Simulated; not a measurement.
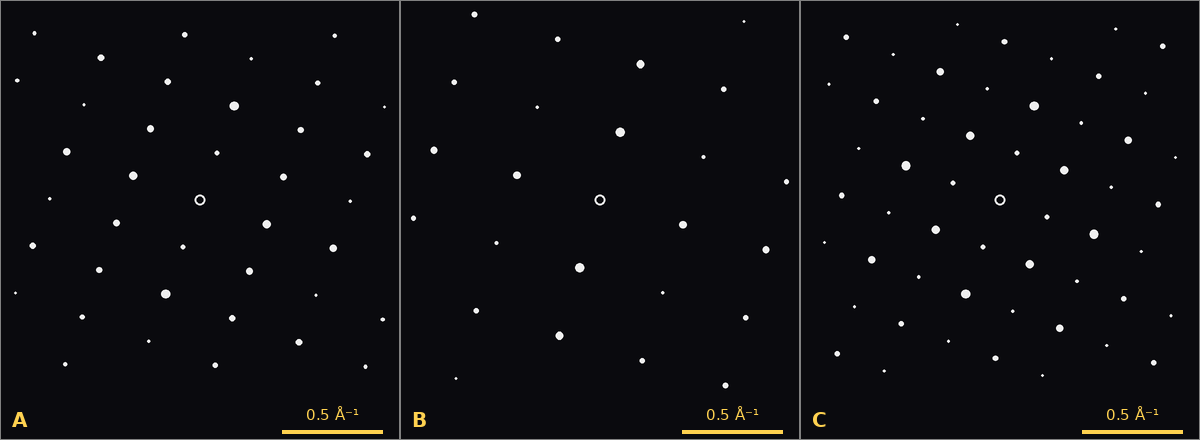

Simulated selected-area electron diffraction patterns (200 kV, kinematic approximation, thin crystal, B = 0.5 Å² for all atoms).

All three come from BaTiO3, space group Pm-3m (No. 221), a = 3.99 Å. Structure: coordinates from a relaxation with DFT, PAW plane waves, r2scan.

Assign the zone axes [001], [110], [211] to A, B and C.

A is [110]: rectangular net of 0 0 1 at d = 3.99 Å and 1 -1 0 at d = 2.82 Å, at 90.0°. B is [211]: rectangular net of 0 -1 1 at d = 2.82 Å and -1 1 1 at d = 2.31 Å, at 90.0°. C is [001]: square net of 1 0 0 at d = 3.99 Å and 0 1 0 at d = 3.99 Å, at 90.0°.

The run behind this (10 atoms in its input) took 48 s on 2 threads of Intel Xeon 6975P-C (Granite Rapids). The host was shared, so the time is rough. The program was a development build.
